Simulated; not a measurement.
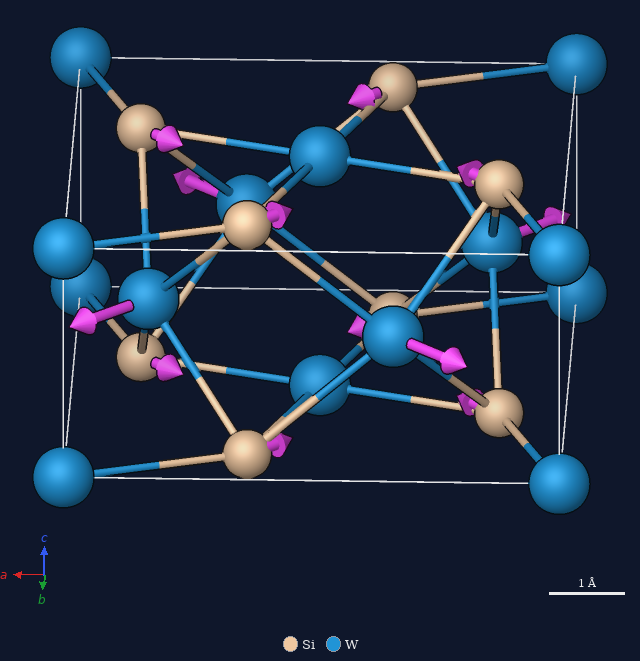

The lowest optical mode of crystalline Si2W3, space group P4/mbm (No. 127), at the zone centre. Displacements are drawn as pink arrows; their common scale and sign are arbitrary. Style: ball-and-stick. Shown: the cell of the calculation, from a free direction.

Method: DFT PBE, scalar-relativistic, plane waves, PAW. Set-up: plane-wave cutoff 420 eV; k-point mesh 6 × 6 × 12; occupations gaussian; smearing width 0.15 eV; no spin polarisation.

Is this crystal at a minimum with respect to the drawn distortion?

Yes: this softest mode has a real frequency, and so have all others here. That speaks for this wave vector alone: the rest of the zone isn't judged here. This is the A₂g mode at 33 cm⁻¹, the lowest optical level, silent by symmetry (neither infrared- nor Raman-active). The W (2a) atoms stay at rest; atoms of one kind move against one another, with no net shift of any sublattice; it mainly bends the Si–Si, Si–W bonds; the kinetic energy is shared as W 96 %, Si 4 %.

The PBE phonon run behind this took 11 min of wall time on 2 threads of Intel Xeon at 2.5 GHz (Skylake/Cascade Lake), with a peak memory of 1.2 GiB. The host was shared with other jobs. The program was a development build.
